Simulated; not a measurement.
## TaRu: geometry relaxation

The run: geometry relaxation of TaRu (P4/mmm, 2 atoms in the cell). Method and program: DFT r2SCAN, scalar-relativistic, plane waves, PAW, no spin polarisation.

The structure derives from an entry of the Crystallography Open Database. Figures and captions count atoms from 1; the log counts them from 0 in places.

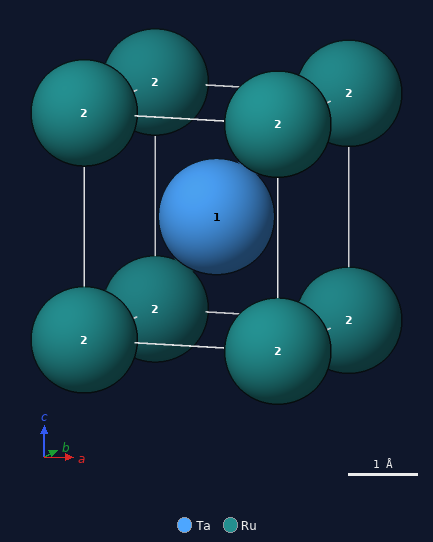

**Figure 1.** The structure as given in the input (spheres-only view of the cell of the calculation, seen slightly off an axis; atoms are numbered from 1 in the order of the input).

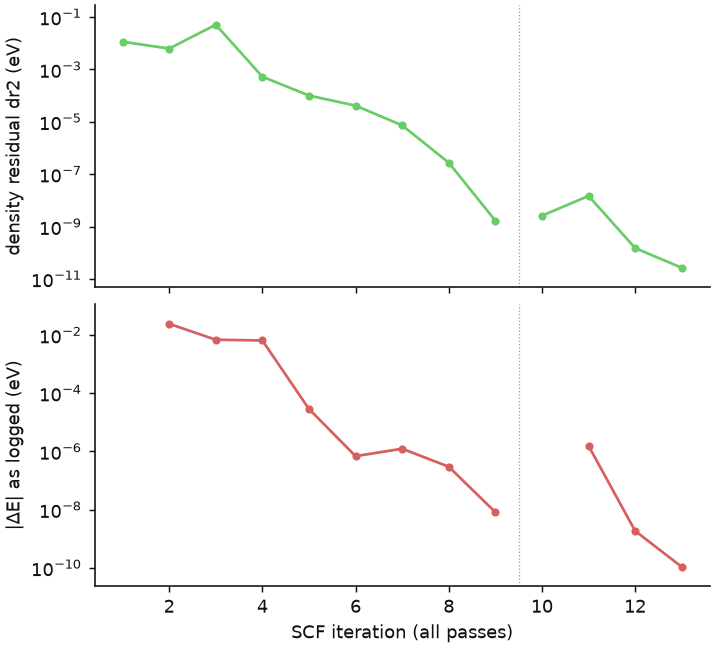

**Figure 2.** Convergence of the self-consistent field: density residual dr2 and size of the energy change against the SCF iteration. The dotted lines part the SCF passes of the relaxation: geometry steps, rejected trials and re-solves on a re-selected basis. The passes take 9 and 4 iterations.

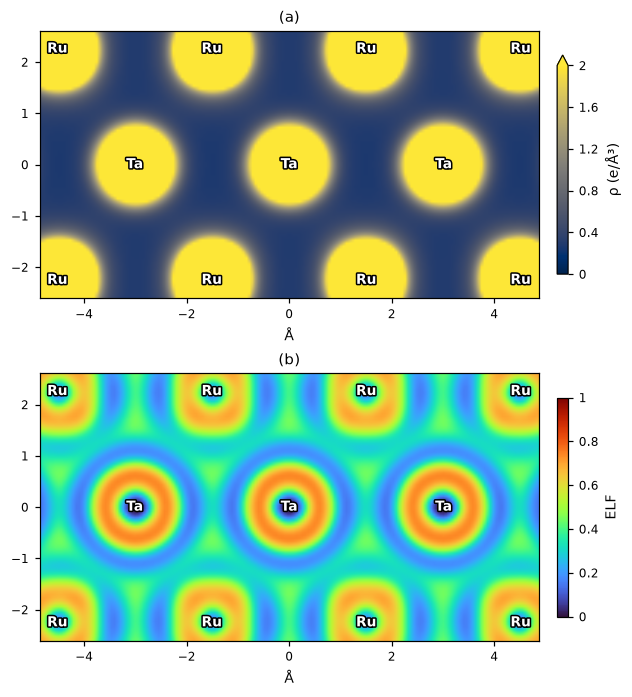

**Figure 3.** (a) valence pseudo-density; (b) electron localisation function on the (101) plane of the conventional cell. The section cuts through Ta and Ru sites. Ta–Ru (2.71 Å): ρ is about 0.38 e/Å³ halfway; the ELF is about 0.30 at the midpoint (no localised pair between them). Ta–Ta (3.01 Å): ρ is about 0.26 e/Å³ halfway; the ELF is about 0.30 at the midpoint; no localised pair between them. Ru–Ru (3.01 Å): the density is about 0.29 e/Å³ at the midpoint; the ELF is about 0.40 at the midpoint (no localised pair between them). Away from the nuclei the density in this plane falls to 0.26 e/Å³ at its lowest. The strong features right at Ta and Ru lie inside the PAW spheres (semicore, d or f shells) and say nothing about bonding. The fields are those of the smooth PAW valence density.

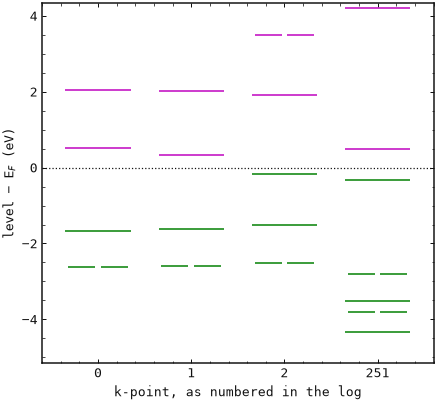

**Figure 4.** Kohn–Sham levels near the Fermi level (dotted) at the few k-points that the log prints; levels within 0.02 eV of each other stand side by side. The system is metallic on the full mesh.

These pictures come from the run below.

## Input file
```yaml
crystal:
  lattice:
    - [3.0126520304, 0.0, 0.0]
    - [0.0, 3.0126520304, 0.0]
    - [0.0, 0.0, 3.3593216709]
  atoms:
    - { symbol: Ta, position: [0.5, 0.5, 0.5] }
    - { symbol: Ru, position: [0.0, 0.0, 0.0] }
basis:
  ecutwfc: 500
kpoints:
  mp_grid: { grid: [14, 14, 12] }
hamiltonian:
  xc: r2scan
scf:
  occupations: { method: gaussian, width: 0.1 }
output:
  forces: true
  stress: true
  eigenvalues: true
  write_density: true
  write_potential: true
  elf: true
  volumetric_format: npy
relax:
  adjacent_minimum: "off"
  f_tol: 0.01
  max_steps: 30
  cell: { stress_tol: 0.1, fix: [volume] }
```

Launched with:
```bash
dft run input.yaml --threads 1 --pin off --max-ram 2560MiB --backend cpu --events-out ev --progress --plain --runs-dir out
```

## Log
```
Engine: dft, aarch64-unknown-linux-gnu
Pseudopotentials: kind: paw
Pseudopotential: Ta, paw, valence charge 13, recommended cutoff 500 eV (meta_gga), Ta.paw
Pseudopotential: Ru, paw, valence charge 16, recommended cutoff 500 eV (meta_gga), Ru.paw
Functional definition: r2SCAN
  parameter k0 = 0.174
  parameter k1 = 0.065
  parameter a1 = 4.9479
  exchange = r2scan_x(k0 = k0, k1 = k1, a1 = a1)
  correlation = r2scan_c
Crystal: 2 atoms, lattice volume = 30.489 Å³
Basis set: ecut = 500 eV, 805 PW (Γ), exchange–correlation on 96×96×100 points (64 copies of the dense FFT grid, shifted against one another)
Bands: 19, of which v1, the nominal top of the filled ones, is band 15 counted from 1 (14 counted from 0)
Symmetry: 16 space group operations
Space group: P4/mmm (ITA 123), of the structure as read, at distance tolerance 3.1e-5 Å
k-points: 252 of 2352
Non-local potential: Ta, projectors of the file, l = 0: 3, l = 1: 2, l = 2: 2, l = 3: 1
Non-local potential: Ru, projectors of the file, l = 0: 3, l = 1: 2, l = 2: 2, l = 3: 1
PAW form: soft (Blöchl's): semilocal exchange-correlation on the pseudo side does not see the compensation charge
PAW frozen core: Ta, regenerated for the run's functional (the file was generated under x = pbe(κ = 0.804, μ = 0.2195149727645171), c = pbe(β = 0.06672455060314922))
PAW frozen core: Ru, regenerated for the run's functional (the file was generated under x = pbe(κ = 0.804, μ = 0.2195149727645171), c = pbe(β = 0.06672455060314922))
PAW one-centre angular grid: Ta, 590 points (default); XC on 160 Gauss nodes
PAW one-centre angular grid: Ru, 590 points (default); XC on 160 Gauss nodes
Initial density: superposition of atomic densities (neutral atoms: chi_scale 0, normalization atom), corrected by the library's trained network
Initial wavefunctions: pseudopotential atomic-orbital guess
Functional: x = r2scan, c = r2scan; τ floored in thin density (d = 2e-4 eV/Å³)
SCF iter   1: F=—  HF=-15835.685890 eV  |F-HF|=—  |Δ(HF+E_count)|=         —  Δρ=8.56e-3  dr2=1.14e-2  dr2_τ=3.40e-2  ethr=1.77e-3  ⟨swp⟩=5.2  Hψ=21659  notcnv=0
preconditioner: auto → none  [metal: Δε(μ)=0.006 eV  Ē_g=6.128 eV  σ=0.100 eV  W_gap=0.04  n_scr=6 (ndim 8)  ℏωp=24.2 eV  f_vac=0.000  D(μ)=1.35/eV (n_scr^D=14)  sad-step TF]
SCF iter   2: F=—  HF=-15835.710012 eV  |F-HF|=—  |Δ(HF+E_count)|=   2.41e-2  Δρ=5.50e-3  dr2=6.25e-3  dr2_τ=3.37e-4  ethr=3.93e-5  ⟨swp⟩=2.2  Hψ=9923  notcnv=0
SCF iter   3: F=—  HF=-15835.716862 eV  |F-HF|=—  |Δ(HF+E_count)|=   6.85e-3  Δρ=9.72e-3  dr2=5.10e-2  dr2_τ=3.56e-3  ethr=2.16e-5  ⟨swp⟩=2.1  Hψ=7134  notcnv=0  recentre
SCF iter   4: F=—  HF=-15835.710422 eV  |F-HF|=—  |Δ(HF+E_count)|=   6.44e-3  Δρ=1.14e-3  dr2=5.27e-4  dr2_τ=4.96e-5  ethr=2.16e-5  ⟨swp⟩=2.0  Hψ=6451  notcnv=0
SCF iter   5: F=—  HF=-15835.710393 eV  |F-HF|=—  |Δ(HF+E_count)|=   2.86e-5  Δρ=4.80e-4  dr2=1.01e-4  dr2_τ=9.94e-6  ethr=1.82e-6  ⟨swp⟩=2.1  Hψ=5954  notcnv=0
SCF iter   6: F=—  HF=-15835.710394 eV  |F-HF|=—  |Δ(HF+E_count)|=   6.83e-7  Δρ=2.93e-4  dr2=4.15e-5  dr2_τ=1.03e-6  ethr=3.50e-7  ⟨swp⟩=1.0  Hψ=4719  notcnv=0
SCF iter   7: F=—  HF=-15835.710395 eV  |F-HF|=—  |Δ(HF+E_count)|=   1.23e-6  Δρ=1.24e-4  dr2=7.32e-6  dr2_τ=2.24e-7  ethr=1.43e-7  ⟨swp⟩=1.0  Hψ=4754  notcnv=0  defer=7
SCF iter   8: F=—  HF=-15835.710395 eV  |F-HF|=—  |Δ(HF+E_count)|=   2.96e-7  Δρ=2.55e-5  dr2=2.75e-7  dr2_τ=1.20e-8  ethr=2.52e-8  ⟨swp⟩=1.3  Hψ=4820  notcnv=0  defer=7
SCF iter   9: F=-15835.710395 eV  HF=-15835.710395 eV  |F-HF|=6.26e-10  |Δ(HF+E_count)|=   8.11e-9  Δρ=2.43e-6  dr2=1.68e-9  dr2_τ=8.31e-11  ethr=3.45e-10  ⟨swp⟩=9.5  Hψ=28431  notcnv=0
the search or the solves at the SCF's close seem to have found levels that the self-consistency loop had missed (the run counts 2). By its estimate they hold under 1e-12 electrons; where the run keeps them, the occupations were computed again with them
SCF 1 converged in 9 iterations: F = -15835.710395 eV  dr2 = 1.68e-9
  greatest PAW one-centre occupation: 0.998 electrons in one spin orbital (limit 2), on the Ta atom at site 0 (counted from 0), in its partial waves of l = 0
relax step   1: F+E_penalty+E_count = -15835.71039493 eV  Δ(F+E_penalty+E_count) = +0.000e0 eV  max|allowed force component| = 1.203e-29 eV/Å  Δτ_max = 0.0000 Å  P = +8.782 GPa  Ω = 30.489 Å³  fix = [volume]  reactions: volume +8.782 GPa  (9 SCF iters, dr2 threshold 1.00e-7 eV, accepted)
Initial density: handed on by an earlier stage of this run
Initial wavefunctions: pseudopotential atomic-orbital guess (no wavefunctions were taken with the density)
iter 1 solved again at ethr=4.67e-8 eV; its pass at ethr=3.10e-3 eV (dr2=1.36e-5 eV) is discarded
SCF iter   1: F=—  HF=-15835.710393 eV  |F-HF|=—  |Δ(HF+E_count)|=         —  Δρ=2.56e-6  dr2=2.59e-9  dr2_τ=1.68e-10  ethr=4.67e-8  ⟨swp⟩=3.4  Hψ=35347  notcnv=0
preconditioner: auto → none  [metal: Δε(μ)=0.045 eV  Ē_g=6.105 eV  σ=0.100 eV  W_gap=0.24  n_scr=6 (ndim 8)  ℏωp=24.2 eV  f_vac=0.000  D(μ)=1.36/eV (n_scr^D=14)]
SCF iter   2: F=—  HF=-15835.710395 eV  |F-HF|=—  |Δ(HF+E_count)|=   1.55e-6  Δρ=5.43e-6  dr2=1.48e-8  dr2_τ=1.42e-9  ethr=8.93e-12  ⟨swp⟩=3.0  Hψ=10468  notcnv=0
SCF iter   3: F=—  HF=-15835.710395 eV  |F-HF|=—  |Δ(HF+E_count)|=   1.84e-9  Δρ=1.15e-6  dr2=1.51e-10  dr2_τ=5.75e-11  ethr=8.93e-12  ⟨swp⟩=2.0  Hψ=6440  notcnv=0
SCF iter   4: F=-15835.710395 eV  HF=-15835.710395 eV  |F-HF|=7.28e-12  |Δ(HF+E_count)|=  1.07e-10  Δρ=2.78e-7  dr2=2.67e-11  dr2_τ=2.36e-11  ethr=1.00e-12  ⟨swp⟩=7.1  Hψ=24079  notcnv=0
SCF 2 converged in 4 iterations: F = -15835.710395 eV  dr2 = 2.67e-11
relax step   2: F+E_penalty+E_count = -15835.71039493 eV  Δ(F+E_penalty+E_count) = -9.659e-10 eV  max|allowed force component| = 6.903e-30 eV/Å  Δτ_max = 0.0000 Å  P = +8.782 GPa  Ω = 30.489 Å³  fix = [volume]  reactions: volume +8.782 GPa  stress off target by 6.95e-2 GPa on what of the cell is left free  SCF on the basis re-selected at this cell (its energy is not comparable with the rows above)  (4 SCF iters)
basis re-selected at this cell: Δ(F+E_penalty+E_count) = -9.659e-10 eV, ΔP = -0.000 GPa vs the last step (what re-selecting the basis moved, of the pressure what is left beyond the Pulay correction that the steps carried, after the strain that the cell walked since its last selection, with what the two solves' SCF thresholds leave and, on support functions, any second-order correction that the steps lacked; it is no measure of the basis error at this ecutwfc). This SCF's stress stands 6.95e-2 GPa from its target on what of the cell is left free (relax.cell.stress_tol is 1.00e-1 GPa) and its largest allowed force component is 6.90e-30 eV/Å (relax.f_tol is 1.00e-2 eV/Å): within both
SCF converged after 4 iterations
Free energy (F): -15835.710395 eV
Harris-Foulkes:  -15835.710395 eV  (|F-HF|=7.28e-12)
Internal energy: -15835.703579 eV  (E = F + TS)
E sigma→0 (E₀):  -15835.706987 eV
Entropy (-TS):   -0.006816 eV (-3.408 meV/atom)
Fermi energy:    22.259851 eV
--- Per-component energies (eV) ---
  E_band       = -176.067314
  E_kinetic    = 884.086747
  E_local      = -1866.148798  (includes V_loc(G=0)·N_el)
  E_nonlocal   = 357.774379
  E_hartree    = 629.212980
  E_xc         = -390.038309
  E_vxc        = -490.994236  (∫ρ·V_xc dr)
  E_paw        = -11902.230871  (= ΣΔE_a)
  E_vpaw       = -349.349431  (= ΣTr[D̂ρ^β])
  E_aug_tail   = 0.000169  (compensation charges beyond the density's cutoff)
  E_vtau       = 30.137772  (kinetic-family band-sum trace: ∫τ·v_τ [+ j·A + Jᵃ·Aᵃ] dr)
  E_ewald      = -3547.292640
  E_core_change = -1.067236  (= ΣΔE_core)
  E_smearing   = -0.006816  (= −TS)
  E_closure    = -0.000000  (closes the sum)
  Σ components = -15835.710395   (vs F -15835.710395, Δ=0.00e0)
--- Forces (eV/Å), atoms counted from 1 ---
  atom   1  Ta     0.00000000     0.00000000     0.00000000
  atom   2  Ru    -0.00000000     0.00000000     0.00000000
  max |Σ_I F_I| component: 5.13e-30 eV/Å
--- Stress (GPa, compression-positive) ---
        8.816449       0.000000       0.000000
        0.000000       8.816449       0.000000
        0.000000       0.000000       8.712256
  P = ⅓ Tr σ = 8.7817 GPa (87.817 kbar)
--- Band table (eV; the first three rows and the last of 252) ---
  k-point 0: bands = ["-52.9299", "-47.9882", "-22.1609", "-22.1019", "-22.1019", "-13.7619", "-13.6005", "-13.6005", "12.9754", "15.8433", "16.1034", "19.6455", "19.6455", "20.5948", "22.7799", "24.3163", "27.0074", "27.0736", "27.0736"]
  k-point 1: bands = ["-52.9295", "-47.9882", "-22.1635", "-22.1009", "-22.1009", "-13.7782", "-13.6016", "-13.6016", "13.1212", "15.9448", "16.1763", "19.6677", "19.6677", "20.6330", "22.5980", "24.2915", "26.6581", "26.6581", "26.9228"]
  k-point 2: bands = ["-52.9282", "-47.9881", "-22.1709", "-22.0983", "-22.0983", "-13.8225", "-13.6046", "-13.6046", "13.5455", "16.2272", "16.3924", "19.7360", "19.7360", "20.7418", "22.0987", "24.1788", "25.7615", "25.7615", "26.6898"]
  k-point 251: bands = ["-52.8908", "-47.9292", "-22.2698", "-22.2698", "-22.1660", "-14.0911", "-14.0911", "-13.8881", "17.9343", "18.4653", "18.4653", "18.7510", "19.4601", "19.4601", "21.9416", "22.7490", "26.4577", "27.9075", "30.7157"]
--- Relaxed structure (1 steps of the walk, 1 accepted, 1 SCFs on fresh bases) ---
  F+E_penalty+E_count = -15835.71039493 eV   max|allowed force component| = 6.903e-30 eV/Å   (the final SCF, on the basis selected at the relaxed cell)
  cell:  # Å, volume = 30.4894 Å³
    - [3.0126520304, 0.0, 0.0]
    - [0.0, 3.0126520304, 0.0]
    - [0.0, 0.0, 3.3593216709]
  atoms:
    - { symbol: Ta, position: [0.5, 0.5, 0.5] }
    - { symbol: Ru, position: [0.0, 0.0, 0.0] }
```

## Trajectory as extended XYZ (Å, eV, eV/Å), 2 frames, from step=1 to step=2
```
2
Lattice="3.0127 0.0000 0.0000 0.0000 3.0127 0.0000 0.0000 0.0000 3.3593" Properties=species:S:1:pos:R:3:forces:R:3 step=1 energy=-15835.71040 pressure_GPa=8.78
Ta    1.5063    1.5063    1.6797    0.0000   0.0000   0.0000
Ru    0.0000    0.0000    0.0000    0.0000   0.0000   0.0000
2
Lattice="3.0127 0.0000 0.0000 0.0000 3.0127 0.0000 0.0000 0.0000 3.3593" Properties=species:S:1:pos:R:3:forces:R:3 step=2 energy=-15835.71040 pressure_GPa=8.78
Ta    1.5063    1.5063    1.6797    0.0000   0.0000   0.0000
Ru    0.0000    0.0000    0.0000    0.0000   0.0000   0.0000
```

## Results in brief

```tsv
quantity	value
outcome	converged
space group (tolerance 0.01 Å)	P4/mmm (123)
electrons treated	29
free energy	−15835.7104 eV
Fermi energy	22.260 eV
gap on the k-point mesh	none (metallic)
pressure	8.78 GPa
final volume	30.49 Å³
largest force (length of the vector) at the end	under 0.001 eV/Å
final cell	a = 3.013 Å, b = 3.013 Å, c = 3.359 Å, α = 90.00°, β = 90.00°, γ = 90.00°
hardware	1 thread of an Arm (aarch64) CPU, shared host
wall time	40 s
peak memory	0.51 GiB
```

## Notes

Spin–orbit coupling is left out, which matters for Ta. The cell is under a pressure of 8.8 GPa at this level, so it is not at its equilibrium volume.
